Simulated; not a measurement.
Single-point calculation, with input and output: Ti₃O₆F (part 1 of 2)

Ti₃O₆F (slab, 10 atoms in the cell), computed with DFT, PBEsol, plane waves, PAW, spin-polarised.

The structure derives from an entry of the Crystallography Open Database. Figures and captions count atoms from 1; the log counts them from 0 in places.

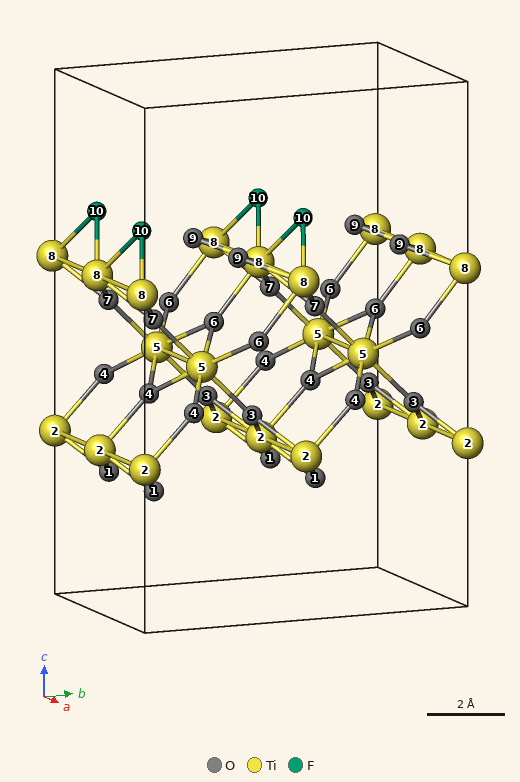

Figure 1. The structure as given in the input (ball-and-stick view of the 2 × 2 repeat of the cell, with the vacuum cut short, seen slightly off an axis; atoms are numbered from 1 in the order of the input). An atom can appear more than once, as a periodic image.

## Key numbers

- outcome: converged
- electrons treated: 79
- free energy: −11595.3868 eV
- Fermi energy: −2.615 eV
- gap on the k-point mesh: 0.56 eV
- net moment of the cell: 1.00 μB
- integrated absolute moment: 1.19 μB
- largest force (length of the vector): 3.627 eV/Å
- hardware: 2 threads of Arm Neoverse V1, 24 GiB of memory available, shared host
- wall time: 85 s (CPU time 2.8 min)
- peak memory: 0.78 GiB

Settings noted for this run: scf.eigensolver.kind set to davidson. Warnings of the run: no lower state was ruled out.

## Input
```yaml
crystal:
  lattice:
    - [2.9389939955, 0.0, 0.0]
    - [0.0, 4.5912476256, 0.0]
    - [0.0, 0.0, 25.386987939]
  atoms:
    - { symbol: O, position: [0.5, 0.195561257, 0.3348171914] }
    - { symbol: Ti, position: [0.0, 0.0, 0.3701845283] }
    - { symbol: O, position: [0.5, 0.804438743, 0.4055518653] }
    - { symbol: O, position: [0.0, 0.304438743, 0.4252424053] }
    - { symbol: Ti, position: [0.5, 0.4925574499, 0.4607378714] }
    - { symbol: O, position: [0.0, 0.7063256481, 0.494554807] }
    - { symbol: O, position: [0.5, 0.1925979045, 0.5145291043] }
    - { symbol: Ti, position: [0.0, -0.0159370059, 0.5534133005] }
    - { symbol: O, position: [0.5, 0.7179783588, 0.5717987973] }
    - { symbol: F, position: [0.5, 0.1199166363, 0.6082491205], spin: 1.0 }
basis:
  ecutwfc: 420
kpoints:
  mp_grid: { grid: [9, 6, 1] }
hamiltonian:
  xc: pbesol
scf:
  occupations: { method: gaussian, width: 0.05 }
  eigensolver: { kind: davidson }
output:
  forces: true
  eigenvalues: true
magnetization:
  spin_polarized: true
efield:
  axis: 3
  dipole_correction: true
  ramp_width: 0.04
```

Launched with:
```bash
dft run input.yaml --threads 2 --pin off --max-ram 5120MiB --backend cpu --events-out ev --progress --plain --runs-dir out
```

## Log
```
Engine: dft, aarch64-unknown-linux-gnu
Pseudopotentials: kind: paw
Pseudopotential: O, paw, valence charge 6, recommended cutoff 420 eV (normal), O.paw
Pseudopotential: Ti, paw, valence charge 12, recommended cutoff 420 eV (normal), Ti.paw
Pseudopotential: F, paw, valence charge 7, recommended cutoff 420 eV (normal), F.paw
Functional definition: PBEsol
  exchange = pbesol_x
  correlation = pbesol_c
Crystal: 10 atoms, lattice volume = 342.563 Å³
Basis set: ecut = 420 eV, 6683 PW (Γ), exchange–correlation on 40×64×360 points (8 copies of the dense FFT grid, shifted against one another)
Bands: 50, of which v1, the nominal top of the filled ones, is band 40 counted from 1 (39 counted from 0)
Symmetry: 2 space group operations
k-points: 20 of 54 (time reversal used)
Non-local potential: O, projectors of the file, l = 0: 2, l = 1: 2, l = 2: 1
Non-local potential: Ti, projectors of the file, l = 0: 3, l = 1: 2, l = 2: 3, l = 3: 1
Non-local potential: F, projectors of the file, l = 0: 2, l = 1: 2, l = 2: 1
PAW form: soft (Blöchl's): semilocal exchange-correlation on the pseudo side does not see the compensation charge
PAW frozen core: O, regenerated for the run's functional, and the local potential with it (the file was generated under x = pbe(κ = 0.804, μ = 0.2195149727645171), c = pbe(β = 0.06672455060314922))
PAW frozen core: Ti, regenerated for the run's functional, and the local potential with it (the file was generated under x = pbe(κ = 0.804, μ = 0.2195149727645171), c = pbe(β = 0.06672455060314922))
PAW frozen core: F, regenerated for the run's functional, and the local potential with it (the file was generated under x = pbe(κ = 0.804, μ = 0.2195149727645171), c = pbe(β = 0.06672455060314922))
PAW one-centre angular grid: O, 110 points (default); XC on 64 Gauss nodes
PAW one-centre angular grid: Ti, 590 points (default); XC on 64 Gauss nodes
PAW one-centre angular grid: F, 110 points (default); XC on 64 Gauss nodes
Initial density: superposition of atomic densities (neutral atoms: chi_scale 0, normalization atom)
Starting moments: Σ|m| = 1 μB on 1 of 10 sites
Initial wavefunctions: pseudopotential atomic-orbital guess
Functional: x = pbesol(κ = 0.804, μ = 0.12345679012345678), c = pbesol(β = 0.046)
iter 1 solved again at ethr=7.11e-2 eV; its pass at ethr=1.00e-1 eV (dr2=5.62e1 eV) is discarded
SCF iter   1: F=—  HF=-11607.856817 eV  |F-HF|=—  |Δ(HF+E_count)|=         —  Δρ=6.27e-2 (↑6.27e-2 ↓6.14e-2)  dr2=5.58e1  dr2_m=7.47e-1  M=1.000 μB ∫|m|=1.067 μB  β_m=1.00  ethr=7.11e-2  p=-0.000 e·Å  D=-3.92e-7 V/Å  ΔV_dip=0.00 eV  dr2_dipole=1.87e-1  V_vac-E_F(+/−)=10.57/10.57 eV  ⟨swp⟩=2.0  Hψ=9413  notcnv=0
Mixer restart at iter 1: flushing history
efield: sawtooth ramp at fractional position 0.9515 (placed from the atoms, in the widest stretch of the axis that holds none; the zero of the levels goes with the place), width 0.0400; the density the first Hamiltonian is built on has a dipole p = -0.000 e·Å; the dipole correction subtracts the counter field D = -3.92e-7 V/Å, which shifts the + side's vacuum level by +0.00 eV against the − side's; the planar-averaged density in the ramp window peaks in size at 1.9e-6 e/Å³
preconditioner: auto → Resta (q_TF=auto, 2.137 Å⁻¹)  ε∞=2.4  [insulator: Δε(μ)=0.470 eV  Ē_g=12.568 eV  σ=0.050 eV  W_gap=1.00  n_scr=42 (ndim 8)  ℏωp=14.9 eV  f_vac=0.638  D(μ)=0.00/eV (n_scr^D=0)  ε∞_Penn≈2.4  vacuum switching on, ρ_ref=1.1e-2 e/Å³]
spin=Collinear: Resta preconditioning applied to the charge; magnetization (m = ρ↑ − ρ↓) channel mixes plain (no charge-response kernel on spin).
iter 2 solved again at ethr=4.16e-3 eV; its pass at ethr=7.06e-2 eV (dr2=3.29e0 eV) is discarded
SCF iter   2: F=—  HF=-11595.258836 eV  |F-HF|=—  |Δ(HF+E_count)|=    1.26e1  Δρ=2.21e-2 (↑1.56e-2 ↓2.21e-2)  dr2=2.98e0  dr2_m=2.84e-1  M=1.000 μB ∫|m|=1.115 μB  β_m=1.00  ethr=4.16e-3  p=0.119 e·Å  D=6.26e-2 V/Å  ΔV_dip=-1.59 eV  dr2_dipole=4.83e-2  V_vac-E_F(+/−)=7.98/9.57 eV  ⟨swp⟩=4.9  Hψ=9848  notcnv=0  defer=14  κ⁻¹=1.0e0(r=1)
eigensolver tolerance schedule: the retry pair's looser diagonalisation over-reported the residual by 0.10 of it (diagonalisation noise at 0.11 of the residual, at the tolerance the schedule requests for it); recorded, not acted on — ethr = c·dr2/N_el stays at c = 1.0e-1
density mixer auto → broyden: gapped, with many states about μ (density of states about μ 1.00 of a free-electron gas's, 42 screened modes)
SCF iter   3: F=—  HF=-11595.206214 eV  |F-HF|=—  |Δ(HF+E_count)|=   5.26e-2  Δρ=1.20e-2 (↑1.08e-2 ↓1.20e-2)  dr2=1.11e0  dr2_m=1.06e-2  M=1.000 μB ∫|m|=1.123 μB  β_m=1.00  ethr=3.77e-3  p=0.056 e·Å  D=2.96e-2 V/Å  ΔV_dip=-0.75 eV  dr2_dipole=1.71e-3  V_vac-E_F(+/−)=7.84/8.59 eV  ⟨swp⟩=3.9  Hψ=4142  notcnv=0  defer=21  κ⁻¹=3.0e-2(r=2)
SCF iter   4: F=—  HF=-11595.315490 eV  |F-HF|=—  |Δ(HF+E_count)|=   1.09e-1  Δρ=7.35e-3 (↑7.18e-3 ↓7.35e-3)  dr2=4.37e-1  dr2_m=1.04e-3  M=1.000 μB ∫|m|=1.137 μB  β_m=1.00  ethr=1.40e-3  p=0.040 e·Å  D=2.13e-2 V/Å  ΔV_dip=-0.54 eV  dr2_dipole=7.28e-3  V_vac-E_F(+/−)=7.74/8.28 eV  ⟨swp⟩=3.9  Hψ=4317  notcnv=0  defer=11  κ⁻¹=4.9e-3(r=3)
SCF iter   5: F=—  HF=-11595.367568 eV  |F-HF|=—  |Δ(HF+E_count)|=   5.21e-2  Δρ=2.66e-3 (↑2.58e-3 ↓2.66e-3)  dr2=6.45e-2  dr2_m=4.71e-4  M=1.000 μB ∫|m|=1.162 μB  β_m=1.00  ethr=5.53e-4  p=-0.008 e·Å  D=-4.20e-3 V/Å  ΔV_dip=0.11 eV  dr2_dipole=2.58e-5  V_vac-E_F(+/−)=7.70/7.59 eV  ⟨swp⟩=5.2  Hψ=4879  notcnv=0  defer=23  κ⁻¹=1.1e-3(r=4)
SCF iter   6: F=—  HF=-11595.380177 eV  |F-HF|=—  |Δ(HF+E_count)|=         —  Δρ=1.20e-3 (↑1.19e-3 ↓1.20e-3)  dr2=1.36e-2  dr2_m=6.22e-5  M=1.000 μB ∫|m|=1.182 μB  β_m=1.00  ethr=8.17e-5  p=-0.016 e·Å  D=-8.39e-3 V/Å  ΔV_dip=0.21 eV  dr2_dipole=4.18e-5  V_vac-E_F(+/−)=7.62/7.41 eV  ⟨swp⟩=5.4  Hψ=4971  notcnv=0  defer=46  κ⁻¹=1.1e-3(r=4)
SCF iter   7: F=—  HF=-11595.380774 eV  |F-HF|=—  |Δ(HF+E_count)|=   5.97e-4  Δρ=7.56e-4 (↑7.35e-4 ↓7.56e-4)  dr2=5.32e-3  dr2_m=1.72e-5  M=1.000 μB ∫|m|=1.184 μB  β_m=1.00  ethr=1.72e-5  p=-0.020 e·Å  D=-1.03e-2 V/Å  ΔV_dip=0.26 eV  dr2_dipole=1.61e-5  V_vac-E_F(+/−)=7.64/7.38 eV  ⟨swp⟩=3.2  Hψ=3900  notcnv=0  defer=18  κ⁻¹=3.3e-5(r=5)
SCF iter   8: F=—  HF=-11595.384538 eV  |F-HF|=—  |Δ(HF+E_count)|=   3.76e-3  Δρ=3.14e-4 (↑3.02e-4 ↓3.14e-4)  dr2=9.83e-4  dr2_m=3.05e-6  M=1.000 μB ∫|m|=1.186 μB  β_m=1.00  ethr=6.74e-6  p=-0.023 e·Å  D=-1.23e-2 V/Å  ΔV_dip=0.31 eV  dr2_dipole=9.09e-6  V_vac-E_F(+/−)=7.66/7.35 eV  ⟨swp⟩=3.6  Hψ=4497  notcnv=0  defer=16  κ⁻¹=4.9e-6(r=6)
SCF iter   9: F=—  HF=-11595.386074 eV  |F-HF|=—  |Δ(HF+E_count)|=   1.54e-3  Δρ=2.06e-4 (↑1.97e-4 ↓2.06e-4)  dr2=4.08e-4  dr2_m=3.71e-6  M=1.000 μB ∫|m|=1.188 μB  β_m=1.00  ethr=1.24e-6  p=-0.024 e·Å  D=-1.26e-2 V/Å  ΔV_dip=0.32 eV  dr2_dipole=5.20e-6  V_vac-E_F(+/−)=7.65/7.33 eV  ⟨swp⟩=3.4  Hψ=3822  notcnv=0  defer=10  κ⁻¹=8.6e-7(r=7)
SCF iter  10: F=—  HF=-11595.386794 eV  |F-HF|=—  |Δ(HF+E_count)|=   7.20e-4  Δρ=1.40e-4 (↑1.09e-4 ↓1.40e-4)  dr2=1.40e-4  dr2_m=3.72e-6  M=1.000 μB ∫|m|=1.189 μB  β_m=1.00  ethr=5.16e-7  p=-0.025 e·Å  D=-1.33e-2 V/Å  ΔV_dip=0.34 eV  dr2_dipole=7.01e-7  V_vac-E_F(+/−)=7.63/7.29 eV  ⟨swp⟩=4.4  Hψ=5354  notcnv=0  defer=2  κ⁻¹=1.6e-7(r=8)
SCF iter  11: F=—  HF=-11595.386805 eV  |F-HF|=—  |Δ(HF+E_count)|=   1.08e-5  Δρ=5.51e-5 (↑4.59e-5 ↓5.51e-5)  dr2=2.12e-5  dr2_m=5.47e-7  M=1.000 μB ∫|m|=1.189 μB  β_m=1.00  ethr=1.77e-7  p=-0.025 e·Å  D=-1.32e-2 V/Å  ΔV_dip=0.34 eV  dr2_dipole=1.28e-8  V_vac-E_F(+/−)=7.63/7.29 eV  ⟨swp⟩=3.9  Hψ=4008  notcnv=0  defer=3  κ⁻¹=5.0e-6(r=8)
SCF iter  12: F=—  HF=-11595.386821 eV  |F-HF|=—  |Δ(HF+E_count)|=   1.59e-5  Δρ=1.80e-5 (↑1.76e-5 ↓1.80e-5)  dr2=2.94e-6  dr2_m=3.22e-8  M=1.000 μB ∫|m|=1.189 μB  β_m=1.00  ethr=2.68e-8  p=-0.025 e·Å  D=-1.33e-2 V/Å  ΔV_dip=0.34 eV  dr2_dipole=9.44e-9  V_vac-E_F(+/−)=7.62/7.29 eV  ⟨swp⟩=3.5  Hψ=4456  notcnv=0  κ⁻¹=2.7e-6(r=8)
SCF iter  13: F=—  HF=-11595.386822 eV  |F-HF|=—  |Δ(HF+E_count)|=   1.50e-6  Δρ=1.04e-5 (↑9.24e-6 ↓1.04e-5)  dr2=7.66e-7  dr2_m=8.36e-9  M=1.000 μB ∫|m|=1.189 μB  β_m=1.00  ethr=3.72e-9  p=-0.025 e·Å  D=-1.32e-2 V/Å  ΔV_dip=0.34 eV  dr2_dipole=1.45e-8  V_vac-E_F(+/−)=7.62/7.29 eV  ⟨swp⟩=3.2  Hψ=3999  notcnv=0  κ⁻¹=2.4e-6(r=8)
SCF iter  14: F=—  HF=-11595.386823 eV  |F-HF|=—  |Δ(HF+E_count)|=   9.56e-7  Δρ=6.04e-6 (↑4.75e-6 ↓6.04e-6)  dr2=2.17e-7  dr2_m=9.02e-9  M=1.000 μB ∫|m|=1.189 μB  β_m=1.00  ethr=9.70e-10  p=-0.025 e·Å  D=-1.32e-2 V/Å  ΔV_dip=0.34 eV  dr2_dipole=1.60e-9  V_vac-E_F(+/−)=7.62/7.29 eV  ⟨swp⟩=4.1  Hψ=4527  notcnv=0  κ⁻¹=2.0e-5(r=8)
SCF iter  15: F=—  HF=-11595.386824 eV  |F-HF|=—  |Δ(HF+E_count)|=   2.76e-7  Δρ=2.85e-6 (↑2.57e-6 ↓2.85e-6)  dr2=4.97e-8  dr2_m=4.45e-10  M=1.000 μB ∫|m|=1.189 μB  β_m=1.00  ethr=2.74e-10  p=-0.025 e·Å  D=-1.32e-2 V/Å  ΔV_dip=0.34 eV  dr2_dipole=7.01e-10  V_vac-E_F(+/−)=7.62/7.29 eV  ⟨swp⟩=3.4  Hψ=4217  notcnv=0  κ⁻¹=6.4e-6(r=8)
SCF iter  16: F=-11595.386824 eV  HF=-11595.386824 eV  |F-HF|=6.30e-9  |Δ(HF+E_count)|=   8.85e-8  Δρ=2.04e-6 (↑1.41e-6 ↓2.04e-6)  dr2=2.69e-8  dr2_m=9.67e-10  M=1.000 μB ∫|m|=1.189 μB  ethr=6.29e-11  p=-0.025 e·Å  D=-1.32e-2 V/Å  ΔV_dip=0.34 eV  dr2_dipole=1.18e-10  V_vac-E_F(+/−)=7.62/7.29 eV  ⟨swp⟩=4.0  Hψ=4475  notcnv=0
SCF 1 converged in 16 iterations: F = -11595.386824 eV  dr2 = 2.69e-8
  Residual-converged pass: ⟨swp⟩=2.4  Hψ=3761  notcnv=0  max |occ|·‖R‖ = 6.7e-6 eV (tolerance 6.7e-6 eV)  dr2=2.73e-8  dr2_m=9.54e-10  dr2_onsite=1.49e-9  max |Δocc| = 1.2e-20
  greatest PAW one-centre occupation: 0.999 electrons in one spin orbital (limit 2), on the Ti atom at site 4 (counted from 0), in its partial waves of l = 0
```
